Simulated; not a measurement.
Run report: B2O3, geometry relaxation (part 1 of 2)

B2O3 (10 atoms in the cell), computed with DFT LDA, scalar-relativistic, plane waves, PAW, no spin polarisation.

The structure derives from an entry of the Crystallography Open Database.

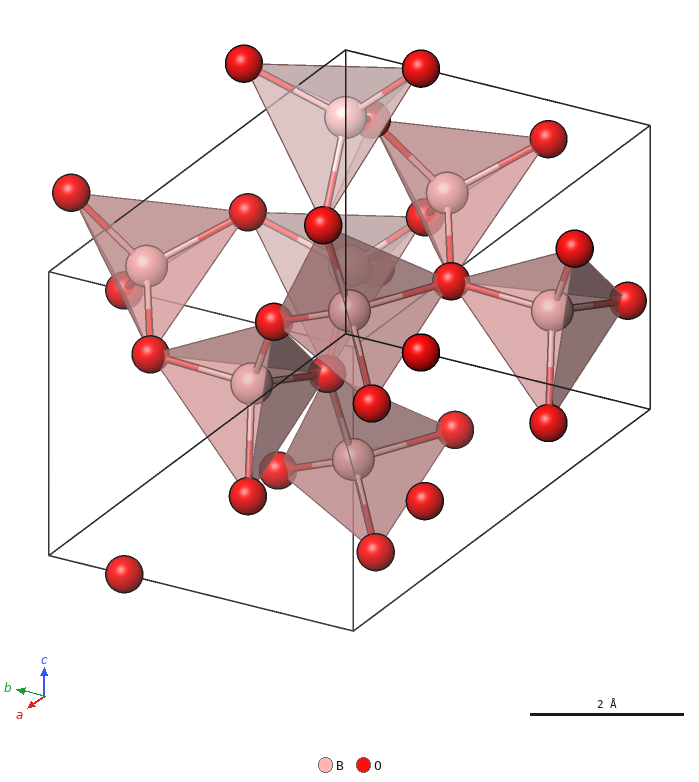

**Figure 1.** The structure as given in the input (polyhedral view of the cell 2 times as large as that of the calculation, set on its symmetry axes, seen at an oblique angle; polyhedra are completed across the faces of the cell).

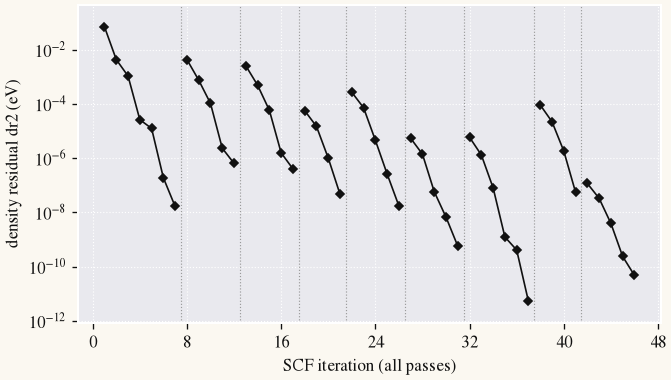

**Figure 2.** Convergence of the self-consistent field: density residual dr2 against the SCF iteration. The dotted lines part the SCF passes of the relaxation: geometry steps, rejected trials and re-solves on a re-selected basis. The 9 passes take 4 to 7 iterations each, 46 in all.

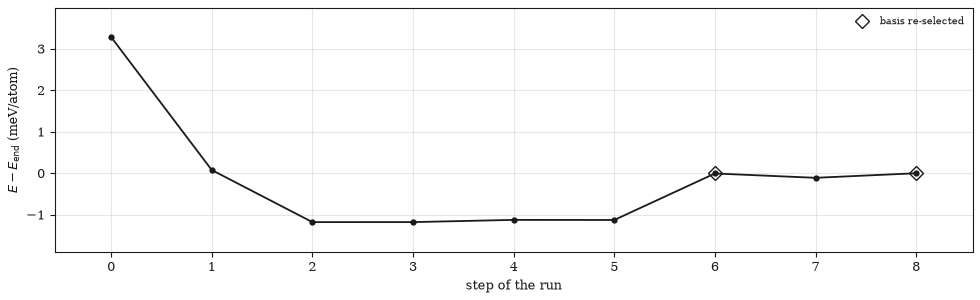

**Figure 3.** Progress of the relaxation, step by step (the first geometry is step 0 here and step 1 in the log).

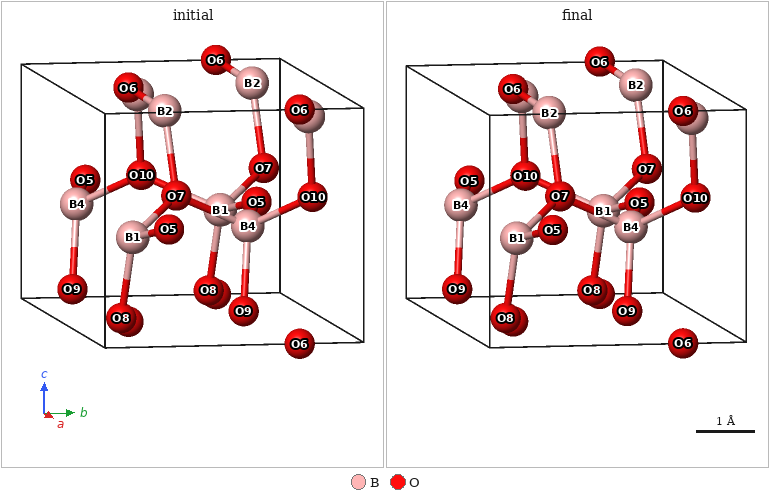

**Figure 4.** Before (left) and after (right) the relaxation, at one scale (ball-and-stick view of the cell 2 times as large as that of the calculation, set on its symmetry axes, seen slightly off an axis). The energy falls by 3.4 meV per atom in 6 geometry steps. Largest force component: 0.24 eV/Å at the start, 0.00091 eV/Å at the end. The pressure goes from −5.45 to −0.02 GPa. The basis was re-selected once at an unchanged geometry, which shifts the energy a little without any move. The largest moves relative to the cell, 0.008 Å, are those of B1, B2, B3 and B4. Largest moves by element: B 0.008 Å, O 0.007 Å. The volume changes by −2.0 %, with a 7.803 → 7.768 Å (−0.4 %), b 4.613 → 4.577 Å (−0.8 %), c 4.129 → 4.097 Å (−0.8 %). Among the contacts that change: B1–O8 1.506 → 1.485 Å, B1–O10 1.512 → 1.499 Å. The space group stays Cmc2_1 (No. 36). The energy change given includes the shifts at the re-selections in mid-walk, which come without any move. A last SCF at the same geometry on a re-selected plane-wave basis shifts the energy by +0.1 meV per atom. (Atoms are counted from 1 in the order of the input.)

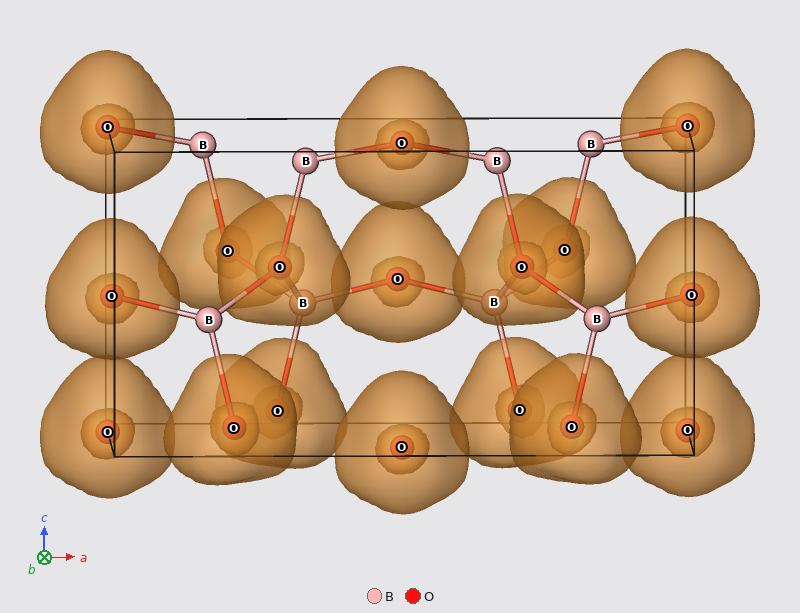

**Figure 5.** Isosurface of the electron localisation function at 0.65 (orange), seen at an oblique angle. Only the valence region is drawn (cores and ρ < 0.01 e/Å³ removed). Sticks mark near contacts. The outline is the cell set on symmetry axes. B–O (1.49 Å): the ELF peaks at about 0.90 between the atoms (a shared but strongly polarised pair). In a PAW calculation such maps are meaningful between the atoms, not at the nuclei.

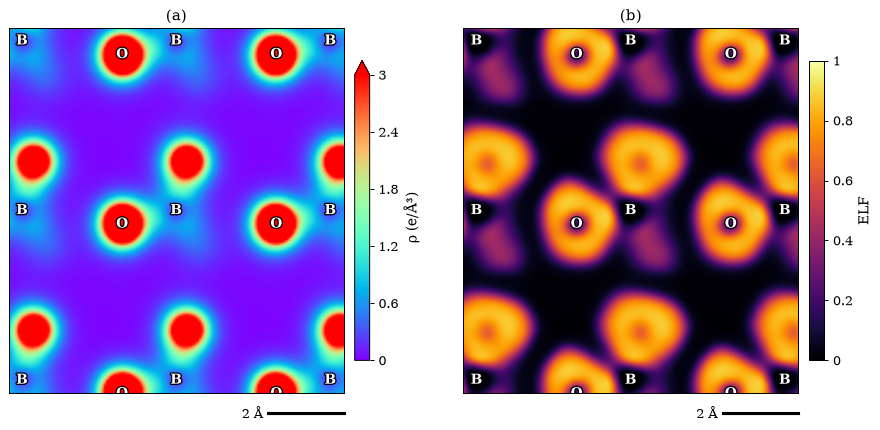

**Figure 6.** (a) valence electron density; (b) ELF on the (110) plane of the conventional cell. The section cuts through B and O sites. B–O (1.49 Å): the density is about 1.6 e/Å³ at the midpoint; the ELF peaks at about 0.90 between the atoms (a shared but strongly polarised pair). Away from the nuclei the density in this plane falls to 0.02 e/Å³ at its lowest.

The input and output of the run follow.

## Input file
```yaml
crystal:
  lattice:
    - [3.9015, -2.3065, 0.0]
    - [3.9015, 2.3065, 0.0]
    - [0.0, 0.0, 4.129]
  atoms:
    - { symbol: B, position: [0.996, 0.6748, 0.5665] }
    - { symbol: B, position: [0.004, 0.3252, 0.0665] }
    - { symbol: B, position: [0.6748, 0.996, 0.0665] }
    - { symbol: B, position: [0.3252, 0.004, 0.5665] }
    - { symbol: O, position: [0.2475, 0.7525, 0.5] }
    - { symbol: O, position: [0.7525, 0.2475, 0.0] }
    - { symbol: O, position: [0.0787, 0.3391, 0.4198] }
    - { symbol: O, position: [0.9213, 0.6609, 0.9198] }
    - { symbol: O, position: [0.3391, 0.0787, 0.9198] }
    - { symbol: O, position: [0.6609, 0.9213, 0.4198] }
basis:
  ecutwfc: 420
kpoints:
  mp_grid: { grid: [6, 6, 6] }
hamiltonian:
  xc: lda
scf:
  occupations: { method: gaussian, width: 0.02 }
output:
  forces: true
  stress: true
  eigenvalues: true
  write_density: true
  write_potential: true
  elf: true
  volumetric_format: npy
relax:
  adjacent_minimum: "off"
  f_tol: 0.005
  max_steps: 80
  cell: { stress_tol: 0.05 }
```

Launch command:
```bash
dft run input.yaml --threads 2 --pin off --max-ram 6144MiB --backend cpu --events-out ev --progress --plain --runs-dir out
```

## What the program printed
```
Engine: dft, x86_64-unknown-linux-gnu
Pseudopotentials: kind: paw
Pseudopotential: B, paw, valence charge 3, recommended cutoff 420 eV (normal), B.paw
Pseudopotential: O, paw, valence charge 6, recommended cutoff 420 eV (normal), O.paw
Functional definition: SPW92
  exchange = slater_x
  correlation = pw_c
Crystal: 10 atoms, lattice volume = 74.312 Å³
Basis set: ecut = 420 eV, 1459 PW (Γ)
Bands: 34, of which v1, the nominal top of the filled ones, is band 24 counted from 1 (23 counted from 0)
Symmetry: 4 space group operations
Space group: Cmc21 (ITA 36), of the structure as read, at distance tolerance 4.2e-5 Å
k-points: 52 of 216 (time reversal used)
Non-local potential: B, projectors of the file, l = 0: 2, l = 1: 2, l = 2: 1
Non-local potential: O, projectors of the file, l = 0: 2, l = 1: 2, l = 2: 1
PAW form: soft (Blöchl's): semilocal exchange-correlation on the pseudo side does not see the compensation charge
PAW frozen core: B, regenerated for the run's functional, and the local potential with it (the file was generated under x = pbe(κ = 0.804, μ = 0.2195149727645171), c = pbe(β = 0.06672455060314922))
PAW frozen core: O, regenerated for the run's functional, and the local potential with it (the file was generated under x = pbe(κ = 0.804, μ = 0.2195149727645171), c = pbe(β = 0.06672455060314922))
PAW one-centre angular grid: B, 110 points (default); XC on 64 Gauss nodes
PAW one-centre angular grid: O, 110 points (default); XC on 64 Gauss nodes
Initial density: superposition of atomic densities (neutral atoms: chi_scale 0, normalization atom), corrected by the library's trained network
Initial wavefunctions: pseudopotential atomic-orbital guess
Functional: x = slater, c = lda
SCF iter   1: F=—  HF=-3940.530460 eV  |F-HF|=—  |Δ(HF+E_count)|=         —  Δρ=1.10e-2  dr2=6.90e-2  ethr=1.77e-3  ⟨swp⟩=6.0  Hψ=8033  notcnv=0  defer=1
preconditioner: auto → Resta (q_TF=auto, 2.537 Å⁻¹)  ε∞=3.4  [insulator: Δε(μ)=8.363 eV  Ē_g=19.214 eV  σ=0.020 eV  W_gap=1.00  n_scr=20 (ndim 8)  ℏωp=29.8 eV  f_vac=0.037  D(μ)=0.00/eV (n_scr^D=0)  ε∞_Penn≈3.4]
SCF iter   2: F=—  HF=-3940.510942 eV  |F-HF|=—  |Δ(HF+E_count)|=   1.95e-2  Δρ=3.25e-3  dr2=4.29e-3  ethr=1.44e-4  ⟨swp⟩=2.7  Hψ=3630  notcnv=0  defer=187
SCF iter   3: F=—  HF=-3940.509859 eV  |F-HF|=—  |Δ(HF+E_count)|=   1.08e-3  Δρ=1.46e-3  dr2=1.06e-3  ethr=8.93e-6  ⟨swp⟩=1.0  Hψ=1625  notcnv=0  defer=187
SCF iter   4: F=—  HF=-3940.509534 eV  |F-HF|=—  |Δ(HF+E_count)|=   3.26e-4  Δρ=1.97e-4  dr2=2.61e-5  ethr=2.20e-6  ⟨swp⟩=2.3  Hψ=2757  notcnv=0  defer=187
SCF iter   5: F=—  HF=-3940.509537 eV  |F-HF|=—  |Δ(HF+E_count)|=   3.44e-6  Δρ=1.48e-4  dr2=1.24e-5  ethr=5.45e-8  ⟨swp⟩=2.0  Hψ=2664  notcnv=0  defer=187
SCF iter   6: F=—  HF=-3940.509534 eV  |F-HF|=—  |Δ(HF+E_count)|=   3.01e-6  Δρ=2.09e-5  dr2=1.87e-7  ethr=2.58e-8  ⟨swp⟩=2.0  Hψ=2614  notcnv=0  defer=187
SCF iter   7: F=-3940.509534 eV  HF=-3940.509534 eV  |F-HF|=1.81e-9  |Δ(HF+E_count)|=   4.21e-8  Δρ=4.65e-6  dr2=1.64e-8  ethr=2.08e-10  ⟨swp⟩=14.1  Hψ=12071  notcnv=0
SCF 1 converged in 7 iterations: F = -3940.509534 eV  dr2 = 1.64e-8
  greatest PAW one-centre occupation: 0.857 electrons in one spin orbital (limit 2), on the O atom at site 5 (counted from 0), in its partial waves of l = 0
relax step   1: F+E_penalty+E_count = -3940.50953413 eV  Δ(F+E_penalty+E_count) = +0.000e0 eV  max|allowed force component| = 2.356e-1 eV/Å  Δτ_max = 0.0000 Å  P = -5.453 GPa  Ω = 74.312 Å³  (7 SCF iters, dr2 threshold 1.00e-7 eV, accepted)
Crystal: 10 atoms, lattice volume = 73.442 Å³
Basis set: ecut = 420 eV, 1435 PW (Γ)
Initial density: handed on by an earlier stage of this run
Initial wavefunctions: those handed on with the density
iter 1 solved again at ethr=9.41e-6 eV; its pass at ethr=3.10e-3 eV (dr2=4.52e-3 eV) is discarded
SCF iter   1: F=—  HF=-3940.543292 eV  |F-HF|=—  |Δ(HF+E_count)|=         —  Δρ=2.69e-3  dr2=4.29e-3  ethr=9.41e-6  ⟨swp⟩=2.9  Hψ=8422  notcnv=0
preconditioner: auto → Resta (q_TF=auto, 2.542 Å⁻¹)  ε∞=3.4  [insulator: Δε(μ)=8.560 eV  Ē_g=19.438 eV  σ=0.020 eV  W_gap=1.00  n_scr=20 (ndim 8)  ℏωp=30.0 eV  f_vac=0.030  D(μ)=0.00/eV (n_scr^D=0)  ε∞_Penn≈3.4]
SCF iter   2: F=—  HF=-3940.541881 eV  |F-HF|=—  |Δ(HF+E_count)|=   1.41e-3  Δρ=1.05e-3  dr2=7.48e-4  ethr=8.93e-6  ⟨swp⟩=2.1  Hψ=3231  notcnv=0
SCF iter   3: F=—  HF=-3940.541612 eV  |F-HF|=—  |Δ(HF+E_count)|=   2.69e-4  Δρ=3.62e-4  dr2=1.04e-4  ethr=1.56e-6  ⟨swp⟩=2.1  Hψ=2993  notcnv=0
SCF iter   4: F=—  HF=-3940.541579 eV  |F-HF|=—  |Δ(HF+E_count)|=   3.27e-5  Δρ=7.07e-5  dr2=2.31e-6  ethr=2.17e-7  ⟨swp⟩=2.7  Hψ=2951  notcnv=0
SCF iter   5: F=-3940.541579 eV  HF=-3940.541580 eV  |F-HF|=5.16e-7  |Δ(HF+E_count)|=   7.15e-7  Δρ=3.62e-5  dr2=6.38e-7  ethr=2.08e-9  ⟨swp⟩=11.8  Hψ=13550  notcnv=0
SCF 2 converged in 5 iterations: F = -3940.541579 eV  dr2 = 6.38e-7
  greatest PAW one-centre occupation: 0.858 electrons in one spin orbital (limit 2), on the O atom at site 5 (counted from 0), in its partial waves of l = 0
relax step   2: F+E_penalty+E_count = -3940.54157903 eV  Δ(F+E_penalty+E_count) = -3.204e-2 eV  max|allowed force component| = 1.563e-1 eV/Å  Δτ_max = 0.0023 Å  P = -2.252 GPa  Ω = 73.442 Å³  energy of the carried Pulay correction = +7.600e-3 eV  (5 SCF iters, dr2 threshold 1.00e-6 eV, accepted)
Crystal: 10 atoms, lattice volume = 72.831 Å³
Basis set: ecut = 420 eV, 1427 PW (Γ)
iter 1 solved again at ethr=5.47e-6 eV; its pass at ethr=3.10e-3 eV (dr2=2.62e-3 eV) is discarded
SCF iter   1: F=—  HF=-3940.555121 eV  |F-HF|=—  |Δ(HF+E_count)|=         —  Δρ=2.20e-3  dr2=2.53e-3  ethr=5.47e-6  ⟨swp⟩=2.7  Hψ=8448  notcnv=0
preconditioner: auto → Resta (q_TF=auto, 2.545 Å⁻¹)  ε∞=3.4  [insulator: Δε(μ)=8.612 eV  Ē_g=19.545 eV  σ=0.020 eV  W_gap=1.00  n_scr=20 (ndim 8)  ℏωp=30.1 eV  f_vac=0.029  D(μ)=0.00/eV (n_scr^D=0)  ε∞_Penn≈3.4]
SCF iter   2: F=—  HF=-3940.554317 eV  |F-HF|=—  |Δ(HF+E_count)|=   8.04e-4  Δρ=9.03e-4  dr2=4.87e-4  ethr=5.27e-6  ⟨swp⟩=2.1  Hψ=3138  notcnv=0
SCF iter   3: F=—  HF=-3940.554151 eV  |F-HF|=—  |Δ(HF+E_count)|=   1.66e-4  Δρ=2.99e-4  dr2=5.78e-5  ethr=1.01e-6  ⟨swp⟩=2.1  Hψ=3023  notcnv=0
SCF iter   4: F=—  HF=-3940.554135 eV  |F-HF|=—  |Δ(HF+E_count)|=   1.64e-5  Δρ=5.65e-5  dr2=1.56e-6  ethr=1.20e-7  ⟨swp⟩=2.4  Hψ=2916  notcnv=0
SCF iter   5: F=-3940.554135 eV  HF=-3940.554135 eV  |F-HF|=3.09e-7  |Δ(HF+E_count)|=   3.69e-7  Δρ=2.95e-5  dr2=4.00e-7  ethr=2.08e-9  ⟨swp⟩=11.6  Hψ=13322  notcnv=0
SCF 3 converged in 5 iterations: F = -3940.554135 eV  dr2 = 4.00e-7
relax step   3: F+E_penalty+E_count = -3940.55413470 eV  Δ(F+E_penalty+E_count) = -1.256e-2 eV  max|allowed force component| = 5.276e-2 eV/Å  Δτ_max = 0.0043 Å  P = +0.116 GPa  Ω = 72.831 Å³  energy of the carried Pulay correction = +1.300e-2 eV  (5 SCF iters, dr2 threshold 1.00e-6 eV, accepted)
Crystal: 10 atoms, lattice volume = 72.868 Å³
iter 1 solved again at ethr=1.15e-7 eV; its pass at ethr=3.10e-3 eV (dr2=5.50e-5 eV) is discarded
SCF iter   1: F=—  HF=-3940.554150 eV  |F-HF|=—  |Δ(HF+E_count)|=         —  Δρ=4.19e-4  dr2=5.61e-5  ethr=1.15e-7  ⟨swp⟩=2.1  Hψ=7839  notcnv=0
preconditioner: auto → Resta (q_TF=auto, 2.545 Å⁻¹)  ε∞=3.4  [insulator: Δε(μ)=8.589 eV  Ē_g=19.536 eV  σ=0.020 eV  W_gap=1.00  n_scr=20 (ndim 8)  ℏωp=30.1 eV  f_vac=0.031  D(μ)=0.00/eV (n_scr^D=0)  ε∞_Penn≈3.4]
SCF iter   2: F=—  HF=-3940.554135 eV  |F-HF|=—  |Δ(HF+E_count)|=   1.49e-5  Δρ=2.19e-4  dr2=1.47e-5  ethr=1.15e-7  ⟨swp⟩=1.0  Hψ=1768  notcnv=0
SCF iter   3: F=—  HF=-3940.554131 eV  |F-HF|=—  |Δ(HF+E_count)|=   4.33e-6  Δρ=4.63e-5  dr2=9.97e-7  ethr=3.05e-8  ⟨swp⟩=2.2  Hψ=2620  notcnv=0
SCF iter   4: F=-3940.554131 eV  HF=-3940.554131 eV  |F-HF|=7.28e-9  |Δ(HF+E_count)|=   2.61e-7  Δρ=1.13e-5  dr2=4.62e-8  ethr=3.62e-10  ⟨swp⟩=11.5  Hψ=12955  notcnv=0
SCF 4 converged in 4 iterations: F = -3940.554131 eV  dr2 = 4.62e-8
relax step   4: F+E_penalty+E_count = -3940.55413088 eV  Δ(F+E_penalty+E_count) = +3.822e-6 eV  max|allowed force component| = 3.296e-2 eV/Å  Δτ_max = 0.0018 Å  P = +0.096 GPa  Ω = 72.868 Å³  energy of the carried Pulay correction = +1.267e-2 eV  (4 SCF iters, dr2 threshold 1.74e-7 eV, accepted)
Crystal: 10 atoms, lattice volume = 72.954 Å³
iter 1 solved again at ethr=5.32e-7 eV; its pass at ethr=3.10e-3 eV (dr2=2.55e-4 eV) is discarded
SCF iter   1: F=—  HF=-3940.553694 eV  |F-HF|=—  |Δ(HF+E_count)|=         —  Δρ=9.13e-4  dr2=2.67e-4  ethr=5.32e-7  ⟨swp⟩=3.2  Hψ=8023  notcnv=0
preconditioner: auto → Resta (q_TF=auto, 2.544 Å⁻¹)  ε∞=3.4  [insulator: Δε(μ)=8.574 eV  Ē_g=19.530 eV  σ=0.020 eV  W_gap=1.00  n_scr=20 (ndim 8)  ℏωp=30.1 eV  f_vac=0.031  D(μ)=0.00/eV (n_scr^D=0)  ε∞_Penn≈3.4]
SCF iter   2: F=—  HF=-3940.553623 eV  |F-HF|=—  |Δ(HF+E_count)|=   7.06e-5  Δρ=4.80e-4  dr2=7.19e-5  ethr=5.32e-7  ⟨swp⟩=1.0  Hψ=1768  notcnv=0
SCF iter   3: F=—  HF=-3940.553601 eV  |F-HF|=—  |Δ(HF+E_count)|=   2.19e-5  Δρ=9.59e-5  dr2=4.55e-6  ethr=1.50e-7  ⟨swp⟩=2.5  Hψ=2702  notcnv=0
SCF iter   4: F=—  HF=-3940.553597 eV  |F-HF|=—  |Δ(HF+E_count)|=   4.68e-6  Δρ=2.56e-5  dr2=2.59e-7  ethr=9.49e-9  ⟨swp⟩=2.0  Hψ=2805  notcnv=0
SCF iter   5: F=-3940.553597 eV  HF=-3940.553597 eV  |F-HF|=3.54e-9  |Δ(HF+E_count)|=   1.11e-8  Δρ=4.73e-6  dr2=1.71e-8  ethr=1.41e-10  ⟨swp⟩=10.0  Hψ=11183  notcnv=0
SCF 5 converged in 5 iterations: F = -3940.553597 eV  dr2 = 1.71e-8
relax step   5: F+E_penalty+E_count = -3940.55359678 eV  Δ(F+E_penalty+E_count) = +5.341e-4 eV  max|allowed force component| = 8.914e-3 eV/Å  Δτ_max = 0.0043 Å  P = +0.030 GPa  Ω = 72.954 Å³  energy of the carried Pulay correction = +1.190e-2 eV  (5 SCF iters, dr2 threshold 6.79e-8 eV, accepted)
Crystal: 10 atoms, lattice volume = 72.953 Å³
iter 1 solved again at ethr=1.09e-8 eV; its pass at ethr=3.10e-3 eV (dr2=5.24e-6 eV) is discarded
SCF iter   1: F=—  HF=-3940.553624 eV  |F-HF|=—  |Δ(HF+E_count)|=         —  Δρ=1.18e-4  dr2=5.36e-6  ethr=1.09e-8  ⟨swp⟩=2.2  Hψ=7593  notcnv=0
preconditioner: auto → Resta (q_TF=auto, 2.544 Å⁻¹)  ε∞=3.4  [insulator: Δε(μ)=8.575 eV  Ē_g=19.530 eV  σ=0.020 eV  W_gap=1.00  n_scr=20 (ndim 8)  ℏωp=30.1 eV  f_vac=0.031  D(μ)=0.00/eV (n_scr^D=0)  ε∞_Penn≈3.4]
SCF iter   2: F=—  HF=-3940.553621 eV  |F-HF|=—  |Δ(HF+E_count)|=   2.80e-6  Δρ=5.81e-5  dr2=1.39e-6  ethr=1.09e-8  ⟨swp⟩=2.2  Hψ=2106  notcnv=0
SCF iter   3: F=—  HF=-3940.553620 eV  |F-HF|=—  |Δ(HF+E_count)|=   1.74e-6  Δρ=1.10e-5  dr2=5.75e-8  ethr=2.90e-9  ⟨swp⟩=2.0  Hψ=2593  notcnv=0
SCF iter   4: F=—  HF=-3940.553620 eV  |F-HF|=—  |Δ(HF+E_count)|=   1.66e-8  Δρ=3.09e-6  dr2=6.63e-9  ethr=1.20e-10  ⟨swp⟩=2.0  Hψ=2807  notcnv=0
SCF iter   5: F=-3940.553620 eV  HF=-3940.553620 eV  |F-HF|=1.64e-10  |Δ(HF+E_count)|=   1.35e-9  Δρ=9.04e-7  dr2=5.63e-10  ethr=1.03e-11  ⟨swp⟩=7.6  Hψ=8950  notcnv=0
SCF 6 converged in 5 iterations: F = -3940.553620 eV  dr2 = 5.63e-10
relax step   6: F+E_penalty+E_count = -3940.55361964 eV  Δ(F+E_penalty+E_count) = -2.286e-5 eV  max|allowed force component| = 8.282e-4 eV/Å  Δτ_max = 0.0007 Å  P = -0.001 GPa  Ω = 72.953 Å³  energy of the carried Pulay correction = +1.192e-2 eV  (5 SCF iters, dr2 threshold 4.97e-9 eV, accepted)
Initial wavefunctions: pseudopotential atomic-orbital guess (no wavefunctions were taken with the density)
iter 1 solved again at ethr=6.25e-8 eV; its pass at ethr=3.10e-3 eV (dr2=3.00e-5 eV) is discarded
```

Time and hardware: the LDA cell relaxation behind this (10 atoms in its input) took 1.9 min (wall time) on 2 threads of Intel Xeon at 2.5 GHz (Skylake/Cascade Lake), with a peak memory of 0.41 GiB. The host was shared, so the time is rough. The program was a development build.
